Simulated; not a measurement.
## Run report: Al16P16H (charge −1), nudged elastic band (part 3 of 3)

The same run, continued: Al16P16H (defect cell, 33 atoms in the cell, total charge −1); DFT PBEsol, scalar-relativistic, plane waves, PAW, no spin polarisation; cutoff 420 eV, 2×2×2 k-mesh, Gaussian smearing of 0.02 eV. The structure derives from a Materials Project entry. It belongs to a series of runs on one base structure; here: climbing-image band for the jump of H by 3.18 A.

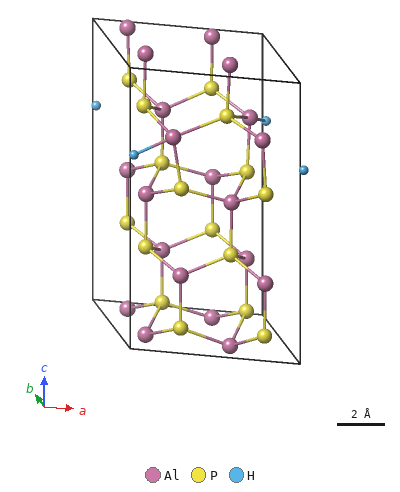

**Figure 1.** The structure as given in the input (ball-and-stick view of the cell of the calculation, seen slightly off an axis).

Output, continued:
```
--- NEB band (5 images, 16 band iterations, 277 SCF iterations) ---
  forward barrier  = 1.209500 eV
  backward barrier = 1.209500 eV
  lagrangian_above_aufbau_ev (what the smearing adds, to first order; not taken off the barriers): saddle image -0.000000 eV, end points +0.000000 and +0.000000 eV
  climbing image's point = of an order that was not read
  energies are F+E_penalty+E_count in eV, relative to image 0
  image     s (Å)  Δ vs image 0  max|band force component| (eV/Å)
      0    0.0000      0.000000                                 —
      1    0.9753      0.562598                          2.031e-2
  *   2    1.9507      1.209500                          1.769e-2
      3    2.8353      0.500960                          2.666e-2
      4    3.7199     -0.000001                                 —
  climbing-image geometry (image 2):
  cell:  # Å, volume = 654.9962 Å³
    - [3.8616872883, 6.6886385864, 0.0]
    - [3.8616872884, -6.6886385864, 0.0]
    - [0.0, 0.0, -12.6792607023]
  atoms:
    - { symbol: Al, position: [0.17522464922324477, 0.3392107462513535, 0.5051000231779298] }
    - { symbol: Al, position: [0.16836012006873183, 0.3385704112487497, 0.9985262064024806] }
    - { symbol: Al, position: [0.14144860413111265, 0.8602197103713054, 0.5126355480570687] }
    - { symbol: Al, position: [0.16549614670781337, 0.8365577793306677, 0.9969327278034316] }
    - { symbol: Al, position: [0.6778564974777037, 0.32135726855058183, 0.4949886623721338] }
    - { symbol: Al, position: [0.6675078058991306, 0.3344392166990916, 0.9993373385188572] }
    - { symbol: Al, position: [0.6648780527183445, 0.8262770216323014, 0.5054801909328239] }
    - { symbol: Al, position: [0.6637380532806277, 0.8335825447247643, 0.9984284058758133] }
    - { symbol: Al, position: [0.3291220465363093, 0.6734464072564081, 0.2556256761867138] }
    - { symbol: Al, position: [0.3323915964182485, 0.66979399772567, 0.7431696827175174] }
    - { symbol: Al, position: [0.33074722911019616, 0.16820415950555073, 0.2505373397717245] }
    - { symbol: Al, position: [0.33623174356137664, 0.17104226228228153, 0.7460238296182722] }
    - { symbol: Al, position: [0.8338095611981895, 0.6710251094514283, 0.2506708086527082] }
    - { symbol: Al, position: [0.8314334490128679, 0.6660547983207656, 0.7456571790280387] }
    - { symbol: Al, position: [0.8352263242904836, 0.1665945325247951, 0.25013392195041445] }
    - { symbol: Al, position: [0.83539407843306, 0.16655873397671456, 0.7473439396454883] }
    - { symbol: P, position: [0.16750831465520477, 0.33741764650298844, 0.3146345941787445] }
    - { symbol: P, position: [0.16935915288400133, 0.3376530361560862, 0.8107781526900955] }
    - { symbol: P, position: [0.16146120324076962, 0.8406775429887138, 0.31965114190895183] }
    - { symbol: P, position: [0.16579134653834332, 0.8364208308291219, 0.8089551183899125] }
    - { symbol: P, position: [0.6676647675840979, 0.33386293404481543, 0.3080273613920026] }
    - { symbol: P, position: [0.6687211344259555, 0.3335947829413361, 0.8122726123317013] }
    - { symbol: P, position: [0.6650509407508081, 0.8344965792242918, 0.31487723307893123] }
    - { symbol: P, position: [0.6645877137601472, 0.8325552750467675, 0.8106427339354229] }
    - { symbol: P, position: [0.33116599391971585, 0.6712375739969489, 0.0650087445995289] }
    - { symbol: P, position: [0.3229678425545016, 0.6806736585703471, 0.5577294131495124] }
    - { symbol: P, position: [0.33293062678072005, 0.16942606209227484, 0.061748829460974826] }
    - { symbol: P, position: [0.36135081791089196, 0.1882676981742672, 0.5607043617833499] }
    - { symbol: P, position: [0.832691751387032, 0.6689277923326311, 0.06184601167002821] }
    - { symbol: P, position: [0.813949751040072, 0.6381743350706012, 0.5604532367725111] }
    - { symbol: P, position: [0.8347309563297804, 0.16716744933378258, 0.06171316100720063] }
    - { symbol: P, position: [0.8402606393799611, 0.1611275908558379, 0.5609738397790701] }
    - { symbol: H, position: [0.01084160809055773, -0.012717871813240089, 0.5675203535606493] }
```

The last band as extended XYZ (Å, eV, eV/Å):
```
33
Lattice="3.8617 6.6886 0.0000 3.8617 -6.6886 0.0000 0.0000 0.0000 -12.6793" Properties=species:S:1:pos:R:3:forces:R:3 image=0 energy=-20259.33573
Al    1.9148   -1.0937   -6.3647    0.0004  -0.0026   0.0006
Al    1.9196   -1.1400  -12.6841    0.0023   0.0007   0.0034
Al    3.8616   -4.4522   -6.3259    0.0008  -0.0035  -0.0046
Al    3.8616   -4.4402  -12.7504    0.0001   0.0014   0.0106
Al    3.8619    2.2684   -6.3332    0.0004  -0.0006  -0.0025
Al    3.8616    2.1644  -12.5152    0.0006   0.0070   0.0037
Al    5.8080   -1.0938   -6.3643   -0.0003  -0.0038  -0.0001
Al    5.8034   -1.1402  -12.6843   -0.0020   0.0008   0.0019
Al    3.8614   -2.2125   -3.1996   -0.0001  -0.0005   0.0005
Al    3.8609   -2.1729   -9.5393    0.0009   0.0009  -0.0004
Al    1.9342    1.1056   -3.1585   -0.0005   0.0018  -0.0010
Al    1.6213    0.9695   -9.4328   -0.0155   0.0076  -0.0039
Al    5.7892    1.1055   -3.1585    0.0004   0.0020  -0.0001
Al    6.1042    0.9673   -9.4324    0.0136   0.0086  -0.0044
Al    3.8616    4.4322   -3.1365    0.0003  -0.0003  -0.0068
Al    3.8617    4.2596   -9.5668   -0.0007   0.0113   0.0021
P     1.9109   -1.1223   -3.9751   -0.0008  -0.0003   0.0014
P     1.8848   -1.1996  -10.3315   -0.0021  -0.0017  -0.0014
P     3.8617   -4.4554   -3.9440    0.0000   0.0008   0.0041
P     3.8615   -4.3210  -10.4217    0.0009  -0.0061  -0.0055
P     3.8618    2.2195   -3.9550    0.0000   0.0008   0.0015
P     3.8625    1.9625  -10.1596    0.0001  -0.0021  -0.0058
P     5.8122   -1.1225   -3.9748    0.0007  -0.0003   0.0008
P     5.8376   -1.2012  -10.3320    0.0040   0.0015   0.0022
P     3.8614   -2.2088   -0.8473    0.0002   0.0025  -0.0043
P     3.8613   -2.2123   -7.1409    0.0008  -0.0011   0.0010
P     1.9421    1.0988   -0.7876    0.0009  -0.0022   0.0015
P     1.9406    1.1485   -7.0858   -0.0009  -0.0024  -0.0034
P     5.7812    1.0987   -0.7876   -0.0014  -0.0026   0.0009
P     5.7832    1.1480   -7.0860   -0.0026  -0.0004  -0.0014
P     3.8617    4.3863   -0.7630   -0.0004  -0.0007   0.0046
P     3.8614    4.4719   -7.1720    0.0004  -0.0008  -0.0033
H     0.0003    0.2294   -8.7987   -0.0005  -0.0154   0.0078
33
Lattice="3.8617 6.6886 0.0000 3.8617 -6.6886 0.0000 0.0000 0.0000 -12.6793" Properties=species:S:1:pos:R:3:forces:R:3 image=1 energy=-20258.77313
Al    1.9605   -1.1188   -6.3859   -0.0277  -0.0111   0.0442
Al    1.9483   -1.1372  -12.6704   -0.0105   0.0116   0.0164
Al    3.8483   -4.6384   -6.4458   -0.0119   0.1836   0.0900
Al    3.8662   -4.4809  -12.6706    0.0006   0.0015   0.0041
Al    3.8239    2.3360   -6.2522   -0.0349  -0.0546   0.0515
Al    3.8718    2.2187  -12.6118    0.0065  -0.0132   0.0935
Al    5.7603   -1.1009   -6.3858    0.0199  -0.0071   0.0449
Al    5.7821   -1.1359  -12.6766    0.0082   0.0096   0.0086
Al    3.8647   -2.2855   -3.2193   -0.0029   0.0180   0.0497
Al    3.8631   -2.2452   -9.4966   -0.0037   0.0044  -0.0608
Al    1.9245    1.0880   -3.1648    0.0069   0.0090   0.0400
Al    1.9238    1.0936   -9.4735   -0.0505  -0.0060   0.0159
Al    5.8016    1.0894   -3.1751   -0.0109   0.0072   0.0315
Al    5.9752    1.0056   -9.3743    0.2070  -0.0926   0.1047
Al    3.8628    4.4648   -3.1602   -0.0035  -0.0130   0.0387
Al    3.8661    4.4666   -9.4946    0.0017  -0.0228   0.0070
P     1.9413   -1.1372   -3.9884    0.0018  -0.0070   0.0308
P     1.9432   -1.1265  -10.3001   -0.0025  -0.0015   0.0133
P     3.8662   -4.5173   -4.0247   -0.0023   0.0420   0.0414
P     3.8930   -4.4530  -10.3081    0.0271   0.0473  -0.0391
P     3.8571    2.2294   -3.8921   -0.0067   0.0012   0.0276
P     3.9379    2.1818  -10.2391    0.0765  -0.0619   0.0809
P     5.7863   -1.1378   -3.9885   -0.0062  -0.0083   0.0394
P     5.7860   -1.1525  -10.3102    0.0006  -0.0301  -0.0001
P     3.8645   -2.2636   -0.8349   -0.0010   0.0221   0.0224
P     3.8641   -2.3334   -7.1226   -0.0104   0.0717  -0.0089
P     1.9440    1.0972   -0.7834    0.0073  -0.0017   0.0151
P     2.0193    1.1230   -7.1113   -0.1017  -0.0414   0.0207
P     5.7915    1.0977   -0.7932   -0.0045  -0.0025   0.0073
P     5.6496    1.1506   -7.0614    0.0402  -0.0330   0.0776
P     3.8661    4.4491   -0.7809    0.0008  -0.0071   0.0234
P     3.8530    4.5158   -7.1252   -0.0155  -0.0309   0.0208
H    -0.1134    0.1730   -8.0951   -0.0979   0.0165  -0.9528
33
Lattice="3.8617 6.6886 0.0000 3.8617 -6.6886 0.0000 0.0000 0.0000 -12.6793" Properties=species:S:1:pos:R:3:forces:R:3 image=2 energy=-20258.12623
Al    1.9866   -1.0968   -6.4043   -0.0119   0.0121  -0.0076
Al    1.9576   -1.1385  -12.6606   -0.0010   0.0071  -0.0003
Al    3.8681   -4.8076   -6.4998   -0.0017   0.0056  -0.0023
Al    3.8696   -4.4885  -12.6404   -0.0005  -0.0077   0.0008
Al    3.8587    2.3845   -6.2761    0.0033  -0.0027   0.0066
Al    3.8692    2.2278  -12.6709    0.0004  -0.0063  -0.0016
Al    5.7584   -1.0795   -6.4091    0.0137   0.0130  -0.0067
Al    5.7822   -1.1360  -12.6593    0.0014   0.0071   0.0000
Al    3.8716   -2.3031   -3.2411    0.0003  -0.0054  -0.0042
Al    3.8701   -2.2568   -9.4228    0.0006  -0.0054   0.0017
Al    1.9268    1.0872   -3.1766    0.0007   0.0042   0.0007
Al    1.9589    1.1049   -9.4590   -0.0022   0.0038   0.0009
Al    5.8112    1.0888   -3.1783   -0.0010   0.0047   0.0014
Al    5.7828    1.1062   -9.4544   -0.0045   0.0066  -0.0036
Al    3.8687    4.4722   -3.1715   -0.0007  -0.0047  -0.0013
Al    3.8692    4.4736   -9.4758   -0.0001  -0.0054   0.0019
P     1.9499   -1.1365   -3.9893    0.0006  -0.0018   0.0054
P     1.9579   -1.1257  -10.2801    0.0020  -0.0045   0.0038
P     3.8699   -4.5430   -4.0529   -0.0007   0.0051  -0.0050
P     3.8702   -4.4856  -10.2570    0.0003   0.0055  -0.0044
P     3.8676    2.2327   -3.9056    0.0008   0.0018  -0.0028
P     3.8706    2.2415  -10.2990    0.0021   0.0032  -0.0021
P     5.7908   -1.1334   -3.9924   -0.0005  -0.0028   0.0035
P     5.7815   -1.1235  -10.2784   -0.0014  -0.0044   0.0025
P     3.8710   -2.2746   -0.8243   -0.0011   0.0041   0.0053
P     3.8758   -2.3926   -7.0716   -0.0022  -0.0021   0.0054
P     1.9399    1.0936   -0.7829    0.0007  -0.0026  -0.0038
P     2.1225    1.1577   -7.1093   -0.0068  -0.0074  -0.0036
P     5.7988    1.0954   -0.7842   -0.0007  -0.0028  -0.0039
P     5.6076    1.1757   -7.1061   -0.0003  -0.0173  -0.0052
P     3.8690    4.4651   -0.7825    0.0008   0.0020   0.0030
P     3.8670    4.5425   -7.1127    0.0031  -0.0130   0.0044
H    -0.0072    0.1576   -7.1957    0.0064   0.0102   0.0113
33
Lattice="3.8617 6.6886 0.0000 3.8617 -6.6886 0.0000 0.0000 0.0000 -12.6793" Properties=species:S:1:pos:R:3:forces:R:3 image=3 energy=-20258.83477
Al    1.9654   -1.0908   -6.3890   -0.0570   0.0265   0.0035
Al    1.9617   -1.1362  -12.6530    0.0054   0.0007  -0.0235
Al    3.8590   -4.8183   -6.3786   -0.0286  -0.0236   0.1183
Al    3.8737   -4.4773  -12.6410   -0.0028   0.0117  -0.0316
Al    3.8492    2.3406   -6.3144   -0.0213  -0.0651  -0.0737
Al    3.8701    2.2315  -12.6937   -0.0006  -0.0022  -0.0563
Al    5.8530   -1.0264   -6.3798    0.0929   0.0614  -0.0007
Al    5.7864   -1.1343  -12.6523   -0.0037   0.0037  -0.0201
Al    3.8737   -2.2711   -3.2238    0.0021   0.0316  -0.0058
Al    3.8760   -2.2555   -9.3752    0.0071  -0.0064   0.0225
Al    1.9285    1.0923   -3.1709   -0.0068   0.0082  -0.0229
Al    1.9739    1.1130   -9.5023    0.0155   0.0150  -0.0807
Al    5.8145    1.0949   -3.1671    0.0042   0.0059  -0.0184
Al    5.7674    1.1195   -9.5096   -0.0187   0.0135  -0.0951
Al    3.8724    4.4807   -3.1727   -0.0021   0.0073  -0.0326
Al    3.8742    4.4547   -9.5029   -0.0017  -0.0298  -0.0607
P     1.9472   -1.1241   -3.9860   -0.0057   0.0064  -0.0213
P     1.9673   -1.1317  -10.2767    0.0050  -0.0131  -0.0168
P     3.8707   -4.5089   -3.9967   -0.0017   0.0441   0.0351
P     3.8735   -4.4728  -10.2657    0.0003   0.0151  -0.0454
P     3.8703    2.2357   -3.9261   -0.0055   0.0071  -0.0587
P     3.8683    2.2450  -10.3480   -0.0082   0.0064  -0.0929
P     5.8000   -1.1189   -3.9827    0.0078   0.0093  -0.0124
P     5.7819   -1.1283  -10.2761   -0.0008  -0.0123  -0.0232
P     3.8748   -2.2624   -0.8163   -0.0001   0.0161  -0.0158
P     3.9085   -2.3643   -7.0224    0.0339   0.0327   0.0332
P     1.9401    1.0948   -0.7824   -0.0046  -0.0060  -0.0309
P     2.0806    1.1394   -7.1714   -0.0378  -0.0180  -0.1185
P     5.8036    1.0980   -0.7788    0.0010  -0.0017  -0.0304
P     5.6265    1.1810   -7.1871    0.0423  -0.0094  -0.1253
P     3.8734    4.4705   -0.7860    0.0020   0.0070  -0.0261
P     3.8826    4.4937   -7.1576    0.0188  -0.0638  -0.0825
H    -0.0360    0.0903   -6.3453   -0.0305  -0.0783   1.0096
33
Lattice="3.8617 6.6886 0.0000 3.8617 -6.6886 0.0000 0.0000 0.0000 -12.6793" Properties=species:S:1:pos:R:3:forces:R:3 image=4 energy=-20259.33573
Al    2.1036   -1.2145   -6.3970   -0.0102   0.0051   0.0021
Al    1.9541   -1.1282  -12.6459    0.0004   0.0001  -0.0068
Al    3.8327   -4.7998   -6.2630   -0.0143  -0.0096  -0.0039
Al    3.8713   -4.4608  -12.6680   -0.0018   0.0004  -0.0010
Al    3.8122    2.2572   -6.3695   -0.0003   0.0013  -0.0004
Al    3.8468    2.2378  -12.7090    0.0004  -0.0003   0.0005
Al    6.0761   -0.9186   -6.2625   -0.0006   0.0161  -0.0044
Al    5.7989   -1.1223  -12.6680   -0.0015   0.0013  -0.0001
Al    3.8282   -2.2099   -3.1634    0.0007   0.0001  -0.0025
Al    3.9180   -2.2622   -9.3454   -0.0057   0.0040   0.0037
Al    1.9045    1.1114   -3.1949    0.0025  -0.0010   0.0006
Al    1.9471    1.0924   -9.5143    0.0005   0.0024   0.0034
Al    5.7865    1.1182   -3.1560    0.0034  -0.0011  -0.0046
Al    5.7761    1.1242   -9.5806   -0.0012   0.0008   0.0106
Al    3.8513    4.4829   -3.1945    0.0032  -0.0022  -0.0001
Al    3.8892    4.4558   -9.5145   -0.0017  -0.0013   0.0019
P     1.9196   -1.1087   -4.0022    0.0009  -0.0001  -0.0033
P     1.9938   -1.1512  -10.2724    0.0004  -0.0008   0.0046
P     3.8373   -4.4338   -3.9160    0.0016  -0.0019  -0.0034
P     3.8812   -4.4574  -10.2971    0.0024  -0.0003   0.0015
P     3.8465    2.2378   -3.9711    0.0013   0.0002   0.0010
P     3.8436    2.2397  -10.3567   -0.0020   0.0015  -0.0043
P     5.7591   -1.1063   -3.9162   -0.0010  -0.0024  -0.0014
P     5.8008   -1.1326  -10.2970    0.0015  -0.0025   0.0009
P     3.8704   -2.2345   -0.7852   -0.0007   0.0004   0.0015
P     4.0933   -2.3624   -6.9898    0.0019  -0.0010  -0.0058
P     1.9274    1.0937   -0.8053   -0.0002  -0.0009   0.0014
P     1.9813    1.0325   -7.1617    0.0004  -0.0027  -0.0014
P     5.7893    1.1166   -0.7741   -0.0007   0.0004   0.0041
P     5.6729    1.1837   -7.2519    0.0057  -0.0023  -0.0055
P     3.8782    4.4723   -0.8050    0.0006   0.0005   0.0008
P     3.9591    4.4550   -7.1622    0.0007   0.0042   0.0022
H    -0.1985    0.1150   -5.6289    0.0131  -0.0082   0.0078
```

Summary:

```csv
quantity,value
outcome,converged
"highest image above the start",1.210 eV
"highest image above the end",1.210 eV
electrons treated,130
wall time,4.6 min (CPU time 14 min)
peak memory,3 GiB
```

The order of the saddle point was not checked.

Hardware: 4 threads of Intel Xeon Platinum 8488C (Sapphire Rapids). The host was shared, and the program was a development build.
